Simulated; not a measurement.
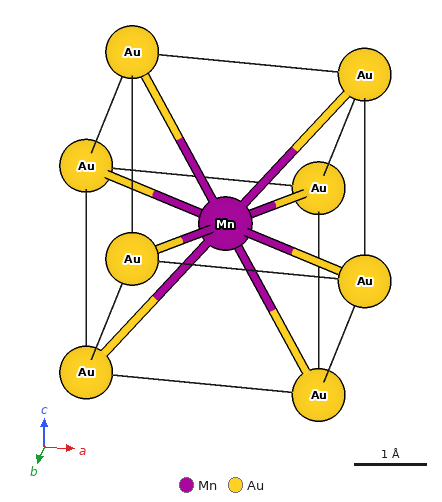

The crystal in a ball-and-stick representation, seen from a general direction. The parallelepiped is the conventional unit cell.

Sticks mark Au–Mn up to 3.21 Å (cut-off distances).

Q: Find the formula by counting the atoms in the cell.

A: MnAu. The cell holds 1 Mn, 1 Au, counting shared atoms by their share.

Q: State the space group and its number.

A: Pm-3m (No. 221), with Mn on 1b and Au on 1a.

Q: Which textbook structure type do you recognise?

A: Caesium chloride (CsCl, B2) type.

Q: In how many dimensions do the bonds extend?

A: The bonds build a three-dimensional framework.

The structure comes from a structure listed in the Materials Project. Earlier steps of the study may have refined or changed the cell and positions. A calculation with the program used it as input.

At this level of theory the cell isn't at rest (stretched, at -18 GPa), so its distances can differ from those at equilibrium, the more so the softer the solid.

Time and hardware: the LDA single point behind this (2 atoms in its input) took 5 s (wall time) on one thread (processor not recorded). Command: `dft run input.yaml --threads 1 --pin off --max-ram 1331MiB --backend cpu --events-out ev --progress --plain --runs-dir out`. The program was a development build.
